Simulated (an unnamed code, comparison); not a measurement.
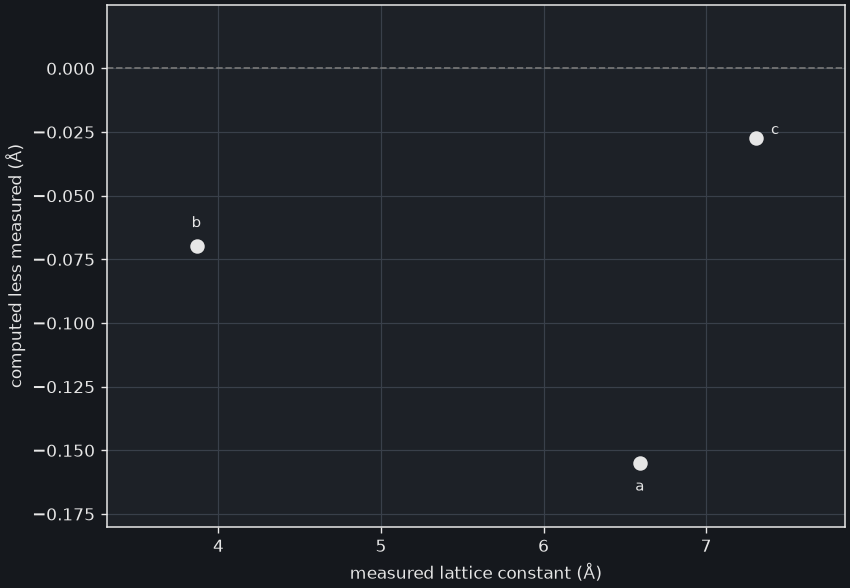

Calculation (unnamed code): density functional and related methods for the ideal system with static nuclei, beside a published experiment.

```tsv
setting	value
method	PBE
wave cutoff	420 eV
k mesh	6x10x6
```

**Figure.** Comparison of calculated and measured values of the lattice constant for CuMnAs (orthorhombic), space group Pnma (No. 62). The deviations are plotted against the measured values.

The measurement: bulk crystal.

The mean deviation, computed less measured, is −0.084 Å and the mean absolute deviation 0.084 Å; every computed value is too low. The largest miss is that of a: 6.436 computed against 6.591 Å measured. The values, computed (measured): a 6.436 (6.591); b 3.796 (3.866); c 7.276 (7.304).

Note: measured value quoted from an earlier experiment; about the measurement of a: literature value quoted in a comparison table; same axis of the same Pnma cell, with matching setting; measured value is from the literature, temperature not given; about the measurement of b: literature value quoted in a comparison table; same short axis of the same Pnma cell, with matching setting; measured value is from the literature, temperature not given; about the measurement of c: literature value quoted in a comparison table; same long axis of the same Pnma cell, with matching setting; measured value is from the literature, temperature not given.

Notes kept with the whole set of runs made for this paper; some concern runs or levels that aren't shown here:
- the PBE run may lie on a higher electronic state than the lowest, so its differences and fits are less sure
- the r2SCAN run may lie on a higher electronic state than the lowest, so its differences and fits are less sure
- Runs in an order other than the parallel one start from the cell relaxed with parallel moments.
- Several PBE runs start on purpose from the saved state of the run before and warn of a different spin seed; their moments stay within 0.005 μB of the ground state's.
- Several r2SCAN runs start on purpose from the saved state of the run before and warn of a different spin seed; their moments stay within 0.005 μB of the ground state's.
- the start cell is a database cell that was itself relaxed by computation, not a measured one; it is no yardstick for the cells computed here.

Wall-clock times with 12 atoms in the input, where recorded: PBE cell relaxation, 5.6 min on 8 threads of AMD EPYC 9R14 (Zen 4); r2SCAN cell relaxation, 12 min on 8 threads of Intel Xeon Platinum 8259CL (Skylake/Cascade Lake). Launch command: `dft run input.yaml --threads 8 --pin off --max-ram 22528MiB --backend cpu --events-out ev --progress --plain --runs-dir out`. This isn't a like-for-like benchmark. The hosts were shared, and the unnamed code was a development build.
